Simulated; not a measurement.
**MoS2: 7 runs along one coordinate**

System: MoS2 (6 atoms in the cell).
Method: DFT PBEsol, scalar-relativistic, plane waves, PAW, no spin polarisation.

The 7 runs differ only in the geometry, by a strain of the cell at fixed fractional positions. Against run 4, the strain is εyy = η. The structure derives from an entry of the Crystallography Open Database.

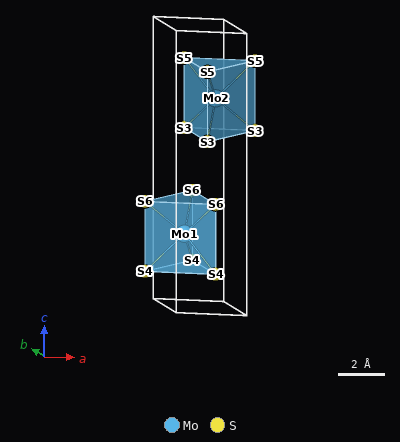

Figure 1. The structure of run 4 (polyhedral view of the cell of the calculation, seen slightly off an axis; polyhedra are completed across the faces of the cell; atoms are numbered from 1 in the order of the input).

## Input of run 4
```yaml
crystal:
  lattice:
    - [3.1414322073, 0.0, 0.0]
    - [-1.5707161036, 2.6797516944, 0.0]
    - [0.0, 0.0, 12.5788196111]
  atoms:
    - { symbol: Mo, position: [0.3333333333, 0.6666666667, 0.25] }
    - { symbol: Mo, position: [0.6666666667, 0.3333333333, 0.75] }
    - { symbol: S, position: [0.3333333333, 0.6666666667, 0.6260538431] }
    - { symbol: S, position: [0.6666666667, 0.3333333333, 0.1260538431] }
    - { symbol: S, position: [0.3333333333, 0.6666666667, 0.8739461569] }
    - { symbol: S, position: [0.6666666667, 0.3333333333, 0.3739461569] }
basis:
  ecutwfc: 420
kpoints:
  mp_grid: { grid: [12, 12, 2] }
hamiltonian:
  xc: pbesol
scf:
  occupations: { method: gaussian, width: 0.05 }
output:
  forces: true
  stress: true
  eigenvalues: true
```

Command:
```bash
dft run input.yaml --threads 1 --pin off --max-ram 2560MiB --backend cpu --events-out ev --progress --plain --runs-dir out
```

Run 5 differs from it as follows:
```diff
-    - [-1.5707161036, 2.6797516944, 0.0]
+    - [-1.5707161036, 2.7613684972, 0.0]
```

## Results, with one run withheld

```tsv
run	strain parameter η (%)	free energy per atom, from the lowest run given (meV)	pressure (GPa)	gap on the mesh (eV)
1	−4.5685	58.05	10.90	1.11
2	−3.0457	29.92	7.76	1.07
3	−1.5228	10.86	4.92	1.03
4	0.0000	0.00	2.34	1.00
5	3.0457	?	?	?
6	6.0914	23.60	−5.78	0.91
7	6.8528	32.73	−6.58	0.87
```

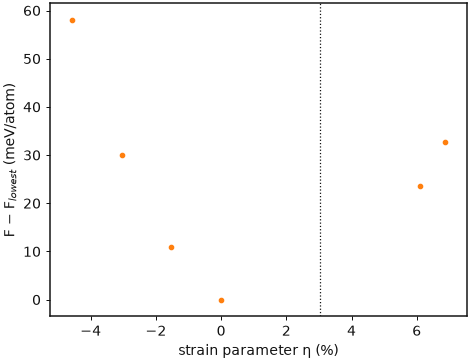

Figure 2. Free energy per atom of the runs given; the dotted line marks run 5.

Fit the runs given and predict run 5.

A cubic polynomial in the coordinate, fitted to the 6 runs given, misses them by at most 0.06 meV per atom. With x = η − 0.6345, it reads F = −2.3471 − 2.6321 x + 1.5442 x² − 0.034565 x³ (meV per atom). At run 5 it gives −0.20 meV per atom, and the run itself gives −0.22. The fit has its minimum at η = 1.5126 %. The gap on the mesh goes, without turning, from 1.11 eV in run 1 to 0.87 eV in run 7; run 5 has 0.96 eV. These are gaps of this functional on this mesh, which can miss the band edges; they aren't the measured gap.

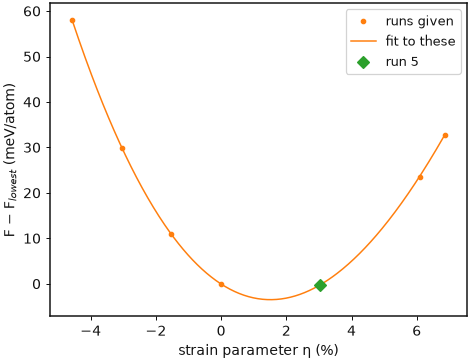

Figure 3. The fit and the withheld run.

## Output, shortened to warnings, some set-up lines, iterations and results (run 5)
```
Basis set: ecut = 420 eV, 2115 PW (Γ), exchange–correlation on 48×48×180 points (8 copies of the dense FFT grid, shifted against one another)
Symmetry: 8 space group operations
k-points: 86 of 288
Initial density: superposition of atomic densities (neutral atoms: chi_scale 0, normalization atom), corrected by the library's trained network
[...]
SCF iter   1: F=—  HF=-13340.318228 eV  |F-HF|=—  |Δ(HF+E_count)|=         —  Δρ=6.73e-3  dr2=4.00e-2  ethr=1.77e-3  ⟨swp⟩=6.6  Hψ=11932  notcnv=0
SCF iter   2: F=—  HF=-13340.319558 eV  |F-HF|=—  |Δ(HF+E_count)|=   1.33e-3  Δρ=3.60e-3  dr2=6.90e-3  ethr=7.70e-5  ⟨swp⟩=2.5  Hψ=5063  notcnv=0  defer=30
SCF iter   3: F=—  HF=-13340.320943 eV  |F-HF|=—  |Δ(HF+E_count)|=   1.39e-3  Δρ=1.75e-3  dr2=1.83e-3  ethr=1.33e-5  ⟨swp⟩=2.2  Hψ=3696  notcnv=0  defer=30
SCF iter   4: F=—  HF=-13340.321469 eV  |F-HF|=—  |Δ(HF+E_count)|=   5.26e-4  Δρ=1.83e-4  dr2=7.16e-5  ethr=3.53e-6  ⟨swp⟩=2.0  Hψ=3908  notcnv=0  defer=30
SCF iter   5: F=—  HF=-13340.321458 eV  |F-HF|=—  |Δ(HF+E_count)|=   1.12e-5  Δρ=4.52e-5  dr2=3.89e-6  ethr=1.38e-7  ⟨swp⟩=2.0  Hψ=3818  notcnv=0  defer=30
SCF iter   6: F=—  HF=-13340.321461 eV  |F-HF|=—  |Δ(HF+E_count)|=   2.58e-6  Δρ=1.24e-5  dr2=4.89e-7  ethr=7.47e-9  ⟨swp⟩=2.0  Hψ=3831  notcnv=0  defer=30
SCF iter   7: F=-13340.321461 eV  HF=-13340.321461 eV  |F-HF|=1.44e-8  |Δ(HF+E_count)|=   3.57e-7  Δρ=3.70e-6  dr2=2.19e-8  ethr=1.92e-10  ⟨swp⟩=8.9  Hψ=12019  notcnv=0
SCF 1 converged in 7 iterations: F = -13340.321461 eV  dr2 = 2.19e-8
SCF converged after 7 iterations
Free energy (F): -13340.321461 eV
Harris-Foulkes:  -13340.321461 eV  (|F-HF|=1.44e-8)
Internal energy: -13340.321461 eV  (E = F + TS)
E sigma→0 (E₀):  -13340.321461 eV
Fermi energy:    10.933688 eV
--- Per-component energies (eV) ---
  E_band       = -331.567353
  E_kinetic    = 1310.758706
  E_local      = -4121.557304  (includes V_loc(G=0)·N_el)
  E_nonlocal   = 402.703031
  E_hartree    = 1597.028320
  E_xc         = -750.667578
  E_vxc        = -808.249575  (∫ρ·V_xc dr)
  E_paw        = -8623.669461  (= ΣΔE_a)
  E_vpaw       = -309.283203  (= ΣTr[D̂ρ^β])
  E_aug_tail   = 0.000069  (compensation charges beyond the density's cutoff)
  E_ewald      = -3155.583639
  E_core_change = 0.666396  (= ΣΔE_core)
  E_smearing   = -0.000000  (= −TS)
  E_closure    = 0.000000  (closes the sum)
  Σ components = -13340.321461   (vs F -13340.321461, Δ=0.00e0)
--- Forces (eV/Å), atoms counted from 1 ---
  atom   1  Mo     0.00000000     0.08992194     0.00000000
  atom   2  Mo    -0.00000000    -0.08992194    -0.00000000
  atom   3  S      0.00000000     0.04555710     0.15383092
  atom   4  S     -0.00000000    -0.04555710     0.15383092
  atom   5  S      0.00000000     0.04555710    -0.15383092
  atom   6  S     -0.00000000    -0.04555710    -0.15383092
  max |Σ_I F_I| component: 2.78e-17 eV/Å
--- Stress (GPa, compression-positive) ---
       -1.161140      -0.000000       0.000000
       -0.000000      -3.774949       0.000000
        0.000000       0.000000      -1.433788
  P = ⅓ Tr σ = -2.1233 GPa (-21.233 kbar)
```

Time and hardware: 7 timed runs behind this (PBEsol single point; inputs of 6 atoms) took 9.2 to 11 s of wall time each (median 9.6 s), on one thread of Intel Xeon Platinum 8488C (Sapphire Rapids). The hosts were shared, so the times are rough. The program was a development build.
